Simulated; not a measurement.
# ZrSiO4 (Zircon) (I4_1/amd): reference runs

How does ZrSiO4 (Zircon) come out in PBE? The cell is run as given and disturbed, and energy against volume gives the equilibrium volume and stiffness.

Program: an electronic-structure code. These are calculated values, not measurements. Logs are shortened: lines on timing, memory, paths and dates and some standing lists are left out, and cuts for length are marked.

**1. The crystal as given**

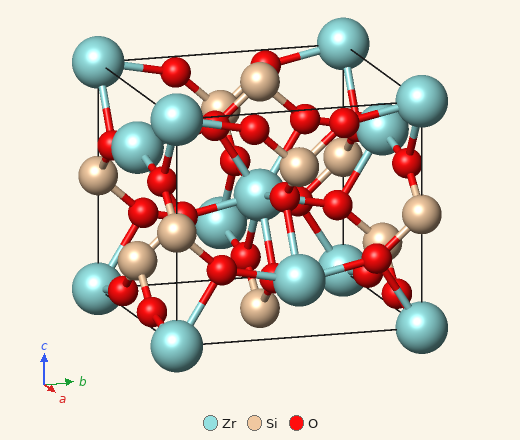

The structure, seen slightly off an axis (zirconium light teal, silicon light orange, oxygen red).

**2. Single point, PBE**

input.yaml

```yaml
crystal:
  lattice:
    - [-3.3035, 3.3035, 2.991]
    - [3.3035, -3.3035, 2.991]
    - [3.3035, 3.3035, -2.991]
  atoms:
    - { symbol: Zr, position: [0.0, 0.0, 0.0] }
    - { symbol: Zr, position: [0.75, 0.25, 0.5] }
    - { symbol: Si, position: [0.5, 0.5, 0.0] }
    - { symbol: Si, position: [0.25, 0.75, 0.5] }
    - { symbol: O, position: [0.6797, 0.4958, 0.8161] }
    - { symbol: O, position: [0.2458, 0.9297, 0.3161] }
    - { symbol: O, position: [0.6797, 0.8636, 0.1839] }
    - { symbol: O, position: [0.6136, 0.9297, 0.6839] }
    - { symbol: O, position: [0.0703, 0.3864, 0.3161] }
    - { symbol: O, position: [0.5042, 0.3203, 0.1839] }
    - { symbol: O, position: [0.0703, 0.7542, 0.6839] }
    - { symbol: O, position: [0.1364, 0.3203, 0.8161] }
hamiltonian:
  xc: pbe
  pseudopotentials: { kind: paw }
kpoints:
  mp_grid: { grid: [6, 6, 6] }
scf:
  occupations: { method: fermi_dirac, width: 0.05 }
output:
  forces: true
  stress: true
  eigenvalues: true
```

Potentials or basis: built-in PAW.

Launch:

```bash
dft run input.yaml --threads 4 --pin off --max-ram 10240MiB --backend cpu --events-out ev --progress --plain --runs-dir out
```

The log of the run:

```text
Warning: RAYON_NUM_THREADS=4 ignored (pool sized by the plan → 4); use --threads N
Engine: dft, aarch64-unknown-linux-gnu
Pseudopotentials: kind: paw
Pseudopotential: Zr, paw, valence charge 12, recommended cutoff 420 eV (normal), Zr.paw
Pseudopotential: Si, paw, valence charge 4, recommended cutoff 420 eV (normal), Si.paw
Pseudopotential: O, paw, valence charge 6, recommended cutoff 420 eV (normal), O.paw
Functional definition: PBE
  parameter kappa = 0.804
  parameter beta = 0.06672455060314922
  exchange = pbe_x(kappa = kappa, mu = beta*pi^2/3)
  correlation = pbe_c(beta = beta)
Crystal: 12 atoms, lattice volume = 130.564 Å³
Basis set: ecut = 420 eV, 2529 PW (Γ), exchange–correlation on 80×80×80 points (8 copies of the dense FFT grid, shifted against one another)
Bands: 52, of which v1, the nominal top of the filled ones, is band 40 counted from 1 (39 counted from 0)
Symmetry: 16 space group operations
Space group: I41/amd (ITA 141), of the structure as read, at distance tolerance 5.1e-5 Å
k-points: 30 of 216
Non-local potential: Zr, projectors of the file, l = 0: 3, l = 1: 2, l = 2: 2, l = 3: 2
Non-local potential: Si, projectors of the file, l = 0: 2, l = 1: 2, l = 2: 2
Non-local potential: O, projectors of the file, l = 0: 2, l = 1: 2, l = 2: 1
PAW form: soft (Blöchl's): semilocal exchange-correlation on the pseudo side does not see the compensation charge
PAW one-centre angular grid: Zr, 590 points (default); XC on 64 Gauss nodes
PAW one-centre angular grid: Si, 110 points (default); XC on 64 Gauss nodes
PAW one-centre angular grid: O, 110 points (default); XC on 64 Gauss nodes
Initial density: superposition of atomic densities (neutral atoms: chi_scale 0, normalization atom), corrected by the library's trained network
Initial wavefunctions: pseudopotential atomic-orbital guess
Functional: x = pbe(κ = 0.804, μ = 0.2195149727645171), c = pbe(β = 0.06672455060314922)
SCF iter   1: F=—  HF=-14196.361143 eV  |F-HF|=—  |Δ(HF+E_count)|=         —  Δρ=2.52e-3  dr2=2.78e-3  ethr=1.77e-3  ⟨swp⟩=6.5  Hψ=6565  notcnv=0  defer=5
preconditioner: auto → Resta (q_TF=auto, 2.514 Å⁻¹)  ε∞=4.0  [insulator: Δε(μ)=4.721 eV  Ē_g=16.326 eV  σ=0.050 eV  W_gap=1.00  n_scr=42 (ndim 8)  ℏωp=28.3 eV  f_vac=0.006  D(μ)=0.00/eV (n_scr^D=0)  ε∞_Penn≈4.0]
SCF iter   2: F=—  HF=-14196.362219 eV  |F-HF|=—  |Δ(HF+E_count)|=   1.08e-3  Δρ=1.40e-3  dr2=6.28e-4  ethr=3.48e-6  ⟨swp⟩=2.0  Hψ=3025  notcnv=0  defer=29
SCF iter   3: F=—  HF=-14196.363116 eV  |F-HF|=—  |Δ(HF+E_count)|=   8.97e-4  Δρ=4.62e-4  dr2=6.73e-5  ethr=7.85e-7  ⟨swp⟩=2.1  Hψ=2408  notcnv=0
automatic band count: iteration 3 solves 49 bands in place of 52: the levels show a gap, and the empty bands left out lie too high to hold charge; the band table lists the bands solved (type scf.n_extra_bands for more)
SCF iter   4: F=—  HF=-14196.363298 eV  |F-HF|=—  |Δ(HF+E_count)|=   1.82e-4  Δρ=1.04e-4  dr2=1.42e-5  ethr=8.42e-8  ⟨swp⟩=2.0  Hψ=2598  notcnv=0
SCF iter   5: F=—  HF=-14196.363299 eV  |F-HF|=—  |Δ(HF+E_count)|=   1.43e-6  Δρ=4.50e-5  dr2=3.11e-6  ethr=1.77e-8  ⟨swp⟩=2.0  Hψ=2271  notcnv=0
SCF iter   6: F=-14196.363299 eV  HF=-14196.363299 eV  |F-HF|=4.14e-8  |Δ(HF+E_count)|=   3.33e-7  Δρ=6.59e-6  dr2=5.45e-8  ethr=1.25e-10  ⟨swp⟩=6.3  Hψ=6716  notcnv=0
SCF 1 converged in 6 iterations: F = -14196.363299 eV  dr2 = 5.45e-8
SCF converged after 6 iterations
Free energy (F): -14196.363299 eV
Harris-Foulkes:  -14196.363299 eV  (|F-HF|=4.14e-8)
Internal energy: -14196.363299 eV  (E = F + TS)
E sigma→0 (E₀):  -14196.363299 eV
Fermi energy:    10.427035 eV
--- Per-component energies (eV) ---
  E_band       = -264.009834
  E_kinetic    = 2182.319572
  E_local      = -4297.813087  (includes V_loc(G=0)·N_el)
  E_nonlocal   = 583.700862
  E_hartree    = 1481.202136
  E_xc         = -1033.982443
  E_vxc        = -1241.842770  (∫ρ·V_xc dr)
  E_paw        = -8199.968309  (= ΣΔE_a)
  E_vpaw       = -452.793140  (= ΣTr[D̂ρ^β])
  E_aug_tail   = 0.020062  (compensation charges beyond the density's cutoff)
  E_ewald      = -4911.842090
  E_smearing   = -0.000000  (= −TS)
  E_closure    = 0.000000  (closes the sum)
  Σ components = -14196.363299   (vs F -14196.363299, Δ=0.00e0)
--- Forces (eV/Å), atoms counted from 1 ---
  atom   1  Zr     0.00000000    -0.00000000     0.00000000
  atom   2  Zr     0.00000000    -0.00000000     0.00000000
  atom   3  Si     0.00000000    -0.00000000     0.00000000
  atom   4  Si     0.00000000     0.00000000     0.00000000
  atom   5  O     -0.27834089    -0.00000000     0.17145382
  atom   6  O      0.00000000    -0.27834089     0.17145382
  atom   7  O      0.27834089    -0.00000000     0.17145382
  atom   8  O      0.00000000     0.27834089     0.17145382
  atom   9  O     -0.27834089    -0.00000000    -0.17145382
  atom  10  O      0.00000000     0.27834089    -0.17145382
  atom  11  O      0.27834089    -0.00000000    -0.17145382
  atom  12  O      0.00000000    -0.27834089    -0.17145382
  max |Σ_I F_I| component: 5.55e-17 eV/Å
--- Stress (GPa, compression-positive) ---
        6.550570       0.000000      -0.000000
        0.000000       6.550570      -0.000000
        0.000000       0.000000       6.930264
  P = ⅓ Tr σ = 6.6771 GPa (66.771 kbar)
--- Band table (eV; the first three rows and the last of 30) ---
  k-point 0: bands = ["-39.4812", "-39.4525", "-17.7645", "-17.7645", "-17.6403", "-17.5931", "-17.4769", "-17.4769", "-10.9118", "-10.0335", "-9.1416", "-8.9448", "-8.5835", "-8.5835", "-8.3957", "-8.3957", "0.7146", "2.2893", "2.3635", "2.8653", "2.8653", "3.5278", "4.0277", "4.0617", "5.0029", "5.0373", "5.0373", "5.1523", "5.6879", "5.6879", "6.5237", "6.5237", "7.2606", "7.2606", "7.3060", "7.4398", "7.5432", "7.5567", "7.5567", "8.0996", "13.0699", "13.4390", "13.5264", "13.5264", "14.3667", "14.5562", "14.6432", "14.8177", "14.8177"]
  k-point 1: bands = ["-39.4793", "-39.4544", "-17.7747", "-17.7480", "-17.6295", "-17.6074", "-17.4996", "-17.4627", "-10.8113", "-10.0331", "-9.0934", "-8.9266", "-8.6404", "-8.6146", "-8.4970", "-8.4473", "0.9214", "2.4213", "2.5354", "2.8374", "2.8526", "3.7784", "4.1702", "4.2565", "4.4277", "4.6514", "5.1800", "5.4875", "5.5722", "5.5739", "6.4891", "6.6013", "7.1938", "7.2035", "7.2491", "7.2938", "7.3286", "7.4058", "7.5515", "7.9833", "13.0003", "13.2681", "13.5140", "13.5213", "14.4758", "14.5887", "14.6517", "14.9459", "14.9724"]
  k-point 2: bands = ["-39.4740", "-39.4597", "-17.7763", "-17.7014", "-17.6943", "-17.5586", "-17.5442", "-17.4587", "-10.5501", "-10.0726", "-8.9606", "-8.8733", "-8.7621", "-8.7091", "-8.6935", "-8.5868", "1.4648", "2.5347", "2.9457", "2.9744", "3.0000", "3.8647", "4.0301", "4.1140", "4.5128", "4.6252", "4.9669", "5.1934", "5.6058", "5.9283", "6.1132", "6.7061", "6.8197", "6.8333", "7.0264", "7.1831", "7.2141", "7.3022", "7.4797", "7.7102", "12.9099", "13.0010", "13.5912", "13.6154", "14.2291", "14.2599", "15.0203", "15.1987", "15.8774"]
  k-point 29: bands = ["-39.4668", "-39.4668", "-17.7862", "-17.7862", "-17.6197", "-17.6197", "-17.4595", "-17.4595", "-10.4392", "-10.4392", "-9.0949", "-9.0949", "-8.4987", "-8.4987", "-8.4908", "-8.4908", "1.2847", "1.2847", "3.1515", "3.1515", "3.3439", "3.3439", "4.4772", "4.4772", "5.0308", "5.0308", "5.2476", "5.2476", "6.2334", "6.2334", "6.3152", "6.3152", "6.5665", "6.5665", "6.7490", "6.7490", "6.9863", "6.9863", "7.3397", "7.3397", "13.5872", "13.5872", "13.9551", "13.9551", "14.0277", "14.0277", "14.7932", "14.7932", "15.6519"]
```

Run time: 3.2 s. Hardware: 4 threads of Arm Neoverse V1, shared host; peak memory 0.57 GiB.

What came out:

| Property | Result |
| --- | --- |
| Free energy | -14196.3633 eV |
| Pressure | 6.7 GPa |
| Largest force | 0.327 eV/Å |
| Band gap on the k mesh | 4.74 eV, indirect (least direct gap 4.97 eV) |

Forces in eV/Å, atoms in the order of the input:
```
Zr   0.000  0.000  0.000
Zr   0.000  0.000  0.000
Si   0.000  0.000  0.000
Si   0.000  0.000  0.000
O   -0.278  0.000  0.171
O    0.000 -0.278  0.171
O    0.278  0.000  0.171
O    0.000  0.278  0.171
O   -0.278  0.000 -0.171
O    0.000  0.278 -0.171
O    0.278  0.000 -0.171
O    0.000 -0.278 -0.171
```

Caveat: the pressure holds a Pulay correction of +0.7 GPa for the finite cutoff.

**3. Single point, PBE (atoms moved at random, drawn with an rms of 0.05 Å)**

input.yaml

```yaml
crystal:
  lattice:
    - [-3.3035, 3.3035, 2.991]
    - [3.3035, -3.3035, 2.991]
    - [3.3035, 3.3035, -2.991]
  atoms:
    - { symbol: Zr, position: [-0.004335, -0.005471, -0.005136] }
    - { symbol: Zr, position: [0.736534, 0.245794, 0.497903] }
    - { symbol: Si, position: [0.493943, 0.49507, 0.000852] }
    - { symbol: Si, position: [0.244825, 0.7485, 0.505702] }
    - { symbol: O, position: [0.684079, 0.495677, 0.817062] }
    - { symbol: O, position: [0.247065, 0.935488, 0.319399] }
    - { symbol: O, position: [0.679734, 0.864369, 0.184498] }
    - { symbol: O, position: [0.631668, 0.935684, 0.700057] }
    - { symbol: O, position: [0.075098, 0.389911, 0.324985] }
    - { symbol: O, position: [0.508506, 0.324249, 0.192132] }
    - { symbol: O, position: [0.06089, 0.751632, 0.693044] }
    - { symbol: O, position: [0.145292, 0.330062, 0.829892] }
hamiltonian:
  xc: pbe
  pseudopotentials: { kind: paw }
kpoints:
  mp_grid: { grid: [6, 6, 6] }
scf:
  occupations: { method: fermi_dirac, width: 0.05 }
output:
  forces: true
  stress: true
  eigenvalues: true
```

Potentials or basis: built-in PAW.

Launch:

```bash
dft run input.yaml --threads 4 --pin off --max-ram 10240MiB --backend cpu --events-out ev --progress --plain --runs-dir out
```

The log of the run:

```text
Warning: RAYON_NUM_THREADS=4 ignored (pool sized by the plan → 4); use --threads N
[... 1 set-up line as earlier in the session ...]
[... 78 lines left out ...]
  k-point 1: bands = ["-39.4209", "-39.2600", "-17.7223", "-17.6853", "-17.5926", "-17.4562", "-17.4087", "-17.3570", "-10.7357", "-9.9378", "-9.0590", "-8.8563", "-8.6720", "-8.5834", "-8.3990", "-8.3173", "0.8881", "2.3971", "2.5207", "2.8538", "2.8701", "3.7772", "4.1769", "4.2678", "4.4763", "4.7045", "5.2466", "5.4720", "5.5596", "5.6965", "6.4941", "6.5849", "7.1200", "7.2022", "7.2532", "7.3055", "7.3829", "7.4997", "7.5437", "7.9936", "13.1022", "13.4426", "13.5178", "13.6111", "14.4556", "14.5347", "14.8215", "14.8982", "15.0987"]
  k-point 2: bands = ["-39.4202", "-39.2607", "-17.7185", "-17.6522", "-17.6169", "-17.4742", "-17.4279", "-17.3446", "-10.4682", "-9.9634", "-8.9495", "-8.8252", "-8.7580", "-8.7185", "-8.5568", "-8.4704", "1.4334", "2.5077", "2.9077", "2.9627", "3.0814", "3.8861", "4.0266", "4.2197", "4.5677", "4.6408", "5.0268", "5.1838", "5.5612", "5.9394", "6.1337", "6.6623", "6.7756", "6.8986", "7.0821", "7.1393", "7.2452", "7.3557", "7.4705", "7.7311", "12.9979", "13.1859", "13.6119", "13.7005", "14.3226", "14.3640", "15.1272", "15.2935", "15.6820"]
  k-point 111: bands = ["-39.4198", "-39.2610", "-17.7445", "-17.7138", "-17.5962", "-17.4399", "-17.3826", "-17.3540", "-10.4061", "-10.3096", "-9.0753", "-9.0013", "-8.5878", "-8.5082", "-8.3735", "-8.2764", "1.1415", "1.3397", "3.1283", "3.1870", "3.3365", "3.3529", "4.4981", "4.5116", "5.0428", "5.1161", "5.3294", "5.3848", "6.0807", "6.2336", "6.3239", "6.3348", "6.4681", "6.5977", "6.7827", "6.8150", "7.0147", "7.0630", "7.3178", "7.3845", "13.6558", "13.8344", "13.8731", "13.9320", "14.0802", "14.1483", "14.8713", "14.9702", "15.5695"]
```

Wall time 18 s (4 threads of Arm Neoverse V1, shared host); peak memory 0.8 GiB.

Results:

```yaml
Free_energy: -14195.9527 eV
Pressure: 6.7 GPa
Largest_force: 3.373 eV/Å
Band_gap_on_the_k_mesh: 4.80 eV, indirect (least direct gap 5.08 eV)
```

Forces on the atoms (eV/Å):
```
Zr   1.159  0.669  0.005
Zr  -0.512  0.947  0.605
Si  -0.005  1.325  2.454
Si   0.338  0.760  1.288
O    0.777  0.044 -1.030
O    0.110  1.239 -0.947
O   -0.053  0.129 -0.234
O    0.177 -2.991 -1.551
O   -0.205 -0.051 -0.300
O   -0.211  0.063 -0.090
O   -1.330  0.030  1.313
O   -0.244 -2.164 -1.512
```

Levels at points of the mesh, in eV from the valence-band top:
```
              k point  band 36  band 37  band 38  band 39  band 40  band 41  band 42  band 43  band 44  band 45
   (0.00, 0.00, 0.00)    -0.61    -0.58    -0.54    -0.49     0.00     5.08     5.37     5.48     5.57     6.11
  (0.00, 0.00, -0.50)    -0.98    -0.95    -0.87    -0.66    -0.54     4.83     4.99     5.72     5.79     5.93
  (0.00, -0.50, 0.00)    -1.19    -0.90    -0.79    -0.25    -0.15     5.05     5.26     5.82     5.95     6.23
 (0.00, -0.50, -0.50)    -1.13    -0.92    -0.88    -0.30    -0.15     5.05     5.22     5.91     6.03     6.11
  (-0.50, 0.00, 0.00)    -1.14    -0.91    -0.83    -0.25    -0.15     5.03     5.24     5.78     5.96     6.32
 (-0.50, 0.00, -0.50)    -1.16    -0.94    -0.81    -0.29    -0.19     4.99     5.35     5.81     5.93     6.21
 (-0.50, -0.50, 0.00)    -0.97    -0.91    -0.80    -0.68    -0.56     4.84     4.98     5.72     5.78     5.94
(-0.50, -0.50, -0.50)    -1.29    -1.09    -1.05    -0.79    -0.73     5.55     5.72     5.76     5.82     5.97
```

Caveat: the pressure holds a Pulay correction of +0.7 GPa for the finite cutoff.

**4. Single point, PBE, 10.23 Å³/atom (volume scaled by 0.94)**

input.yaml

```yaml
crystal:
  lattice:
    - [-3.2360627101, 3.2360627101, 2.9299420512]
    - [3.2360627101, -3.2360627101, 2.9299420512]
    - [3.2360627101, 3.2360627101, -2.9299420512]
  atoms:
    - { symbol: Zr, position: [0.0, 0.0, 0.0] }
    - { symbol: Zr, position: [0.75, 0.25, 0.5] }
    - { symbol: Si, position: [0.5, 0.5, 0.0] }
    - { symbol: Si, position: [0.25, 0.75, 0.5] }
    - { symbol: O, position: [0.6797, 0.4958, 0.8161] }
    - { symbol: O, position: [0.2458, 0.9297, 0.3161] }
    - { symbol: O, position: [0.6797, 0.8636, 0.1839] }
    - { symbol: O, position: [0.6136, 0.9297, 0.6839] }
    - { symbol: O, position: [0.0703, 0.3864, 0.3161] }
    - { symbol: O, position: [0.5042, 0.3203, 0.1839] }
    - { symbol: O, position: [0.0703, 0.7542, 0.6839] }
    - { symbol: O, position: [0.1364, 0.3203, 0.8161] }
hamiltonian:
  xc: pbe
  pseudopotentials: { kind: paw }
kpoints:
  mp_grid: { grid: [6, 6, 6] }
scf:
  occupations: { method: fermi_dirac, width: 0.05 }
output:
  forces: true
  stress: true
  eigenvalues: true
```

Launch:

```bash
dft run input.yaml --threads 4 --pin off --max-ram 10240MiB --backend cpu --events-out ev --progress --plain --runs-dir out
```

It took 3 s on 4 threads of Arm Neoverse V1, shared host; peak memory 0.56 GiB.

It converged, with:

```yaml
Free_energy: -14195.6249 eV
Pressure: 24.4 GPa
Largest_force: 0.943 eV/Å
Band_gap_on_the_k_mesh: 5.06 eV, indirect (least direct gap 5.34 eV)
```

Caveat: the pressure holds a Pulay correction of +0.7 GPa for the finite cutoff.

**5. Single point, PBE, 10.45 Å³/atom (volume scaled by 0.96)**

Edit input.yaml of step 4 so:

```diff
@@ -2,5 +2,5 @@
   lattice:
-    - [-3.2360627101, 3.2360627101, 2.9299420512]
-    - [3.2360627101, -3.2360627101, 2.9299420512]
-    - [3.2360627101, 3.2360627101, -2.9299420512]
+    - [-3.258852635, 3.258852635, 2.9505761257]
+    - [3.258852635, -3.258852635, 2.9505761257]
+    - [3.258852635, 3.258852635, -2.9505761257]
   atoms:
```

Launch:

```bash
dft run input.yaml --threads 4 --pin off --max-ram 10240MiB --backend cpu --events-out ev --progress --plain --runs-dir out
```

Run time: 3.1 s. Hardware: 4 threads of Arm Neoverse V1, shared host; peak memory 0.56 GiB.

It converged, with:

* Free energy: -14195.9687 eV
* Pressure: 17.9 GPa
* Largest force: 0.723 eV/Å
* Band gap on the k mesh: 4.95 eV, indirect (least direct gap 5.21 eV)

Caveat: the pressure holds a Pulay correction of +0.7 GPa for the finite cutoff.

**6. Single point, PBE, 10.66 Å³/atom (volume scaled by 0.98)**

Edit input.yaml of step 5 so:

```diff
@@ -2,5 +2,5 @@
   lattice:
-    - [-3.258852635, 3.258852635, 2.9505761257]
-    - [3.258852635, -3.258852635, 2.9505761257]
-    - [3.258852635, 3.258852635, -2.9505761257]
+    - [-3.281328191, 3.281328191, 2.9709255696]
+    - [3.281328191, -3.281328191, 2.9709255696]
+    - [3.281328191, 3.281328191, -2.9709255696]
   atoms:
@@ -29 +29,5 @@
   eigenvalues: true
+  write_density: true
+  write_potential: true
+  elf: true
+  volumetric_format: npy
```

Potentials or basis: built-in PAW.

Launch:

```bash
dft run input.yaml --threads 4 --pin off --max-ram 10240MiB --backend cpu --events-out ev --progress --plain --runs-dir out
```

Run time: 4.4 s. Hardware: 4 threads of Arm Neoverse V1, shared host; peak memory 0.57 GiB.

The run converged. Its results:

- Free energy: -14196.2116 eV
- Pressure: 12.0 GPa
- Largest force: 0.518 eV/Å
- Band gap on the k mesh: 4.84 eV, indirect (least direct gap 5.09 eV)

Caveat: the pressure holds a Pulay correction of +0.7 GPa for the finite cutoff.

**7. Single point, PBE, 10.88 Å³/atom**

Edit input.yaml of step 6 so:

```diff
@@ -2,5 +2,5 @@
   lattice:
-    - [-3.281328191, 3.281328191, 2.9709255696]
-    - [3.281328191, -3.281328191, 2.9709255696]
-    - [3.281328191, 3.281328191, -2.9709255696]
+    - [-3.3035, 3.3035, 2.991]
+    - [3.3035, -3.3035, 2.991]
+    - [3.3035, 3.3035, -2.991]
   atoms:
@@ -29,5 +29 @@
   eigenvalues: true
-  write_density: true
-  write_potential: true
-  elf: true
-  volumetric_format: npy
```

Launch:

```bash
dft run input.yaml --threads 4 --pin off --max-ram 10240MiB --backend cpu --events-out ev --progress --plain --runs-dir out
```

It took 3.2 s on 4 threads of Arm Neoverse V1, shared host; peak memory 0.57 GiB.

Results (log left out):

| Quantity | Value |
| --- | --- |
| Free energy | -14196.3633 eV |
| Pressure | 6.7 GPa |
| Largest force | 0.327 eV/Å |
| Band gap on the k mesh | 4.74 eV, indirect (least direct gap 4.97 eV) |

Caveat: the pressure holds a Pulay correction of +0.7 GPa for the finite cutoff.

**8. Single point, PBE, 11.10 Å³/atom (volume scaled by 1.02)**

Edit input.yaml of step 7 so:

```diff
@@ -2,5 +2,5 @@
   lattice:
-    - [-3.3035, 3.3035, 2.991]
-    - [3.3035, -3.3035, 2.991]
-    - [3.3035, 3.3035, -2.991]
+    - [-3.325378121, 3.325378121, 3.0108085243]
+    - [3.325378121, -3.325378121, 3.0108085243]
+    - [3.325378121, 3.325378121, -3.0108085243]
   atoms:
```

Launch:

```bash
dft run input.yaml --threads 4 --pin off --max-ram 10240MiB --backend cpu --events-out ev --progress --plain --runs-dir out
```

Run time: 3.2 s. Hardware: 4 threads of Arm Neoverse V1, shared host; peak memory 0.57 GiB.

Results (log left out):

```
Free energy            : -14196.4319 eV
Pressure               : 1.9 GPa
Largest force          : 0.150 eV/Å
Band gap on the k mesh : 4.64 eV, indirect (least direct gap 4.85 eV)
```

Caveat: the pressure holds a Pulay correction of +0.7 GPa for the finite cutoff.

[end of part 1 of 2]
